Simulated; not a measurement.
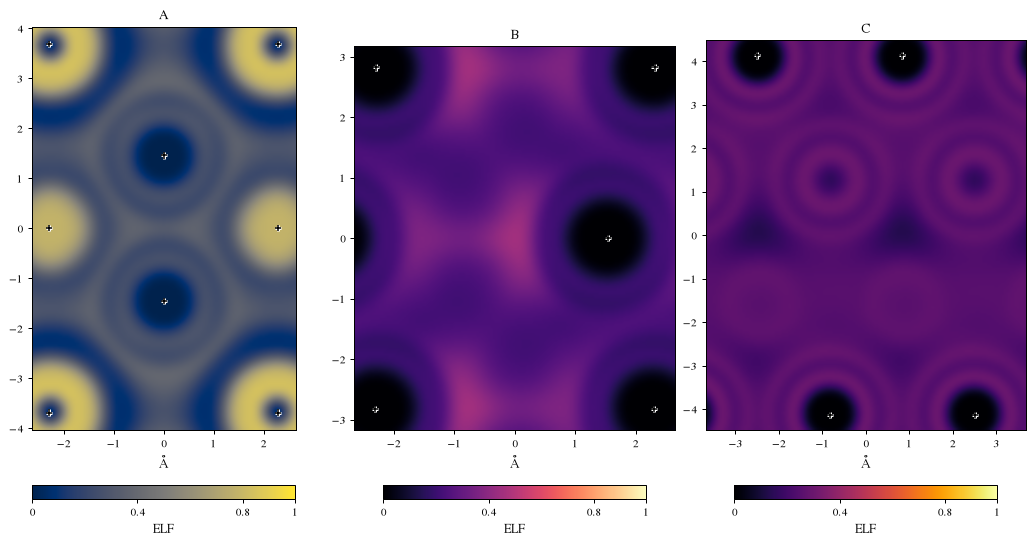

The electron localisation function of 3 systems, each on a plane through atoms (crosses mark nuclei in the plane).

These are results of an electronic-structure code, Kohn-Sham DFT of a periodic cell, PBEsol, built-in PAW, not measurements.

System 1: In, the (100) plane of the conventional cell. Space group P1; a structure from a database of computed crystals, not necessarily the ambient phase; changed on purpose from its base cell (atoms moved at random by about 0.05 A).

```cif
data_structure
_symmetry_space_group_name_H-M 'P 1'
_symmetry_Int_Tables_number 1
_cell_length_a 3.3393
_cell_length_b 3.3393
_cell_length_c 8.4309
_cell_angle_alpha 78.578
_cell_angle_beta 78.578
_cell_angle_gamma 60.000
_cell_volume 79.26
loop_
_atom_site_label
_atom_site_type_symbol
_atom_site_fract_x
_atom_site_fract_y
_atom_site_fract_z
_atom_site_occupancy
In1 In 0.78259 0.79420 0.65977 1
In2 In 0.22403 0.22198 0.33358 1
In3 In 0.00843 0.00356 0.99664 1
```

System 2: GdIn5Rh, the (100) plane of the conventional cell. Space group P4/mmm; a cell that goes back to a database of computed crystals (as listed there, or changed since), not necessarily the ambient phase; spin-polarised.

System 3: Zn, the (101) plane of the standardised cell. Space group P2₁/m; computed pressure about −6 GPa in this cell.

```cif
data_structure
_symmetry_space_group_name_H-M 'P 1'
_symmetry_Int_Tables_number 1
_cell_length_a 2.6816
_cell_length_b 4.6046
_cell_length_c 4.9660
_cell_angle_alpha 90.000
_cell_angle_beta 90.000
_cell_angle_gamma 89.714
_cell_volume 61.32
loop_
_atom_site_label
_atom_site_type_symbol
_atom_site_fract_x
_atom_site_fract_y
_atom_site_fract_z
_atom_site_occupancy
Zn1 Zn 0.00000 0.33333 0.75000 1
Zn2 Zn 0.50000 0.83333 0.75000 1
Zn3 Zn 0.50000 0.16667 0.25000 1
Zn4 Zn 0.00000 0.66667 0.25000 1
```

Match each panel to its system.

Panel A is system 2, GdIn5Rh: the plane holds Gd, In and Rh. In–Rh (2.72 Å): the ELF is about 0.30 at the midpoint; no localised pair shows between them. Panel B is system 3, Zn: the plane holds Zn. Zn–Zn (2.92 Å): the ELF is about 0.25 at the midpoint (no localised pair shows between them). Panel C is system 1, In: the plane holds In. In–In (3.34 Å): the ELF is about 0.25 at the midpoint (no localised pair shows between them).

Time and hardware: 3 timed runs behind this (PBEsol single point; inputs of 2 to 7 atoms) took 2.5 to 47 s of wall time each, on 1 to 4 threads of various Arm Neoverse and Intel Xeon processors. Launch command of the longest: `dft run input.yaml --threads 1 --pin off --max-ram 3584MiB --backend cpu --events-out ev --progress --plain --runs-dir out`. The hosts were shared, and the program was a development build.
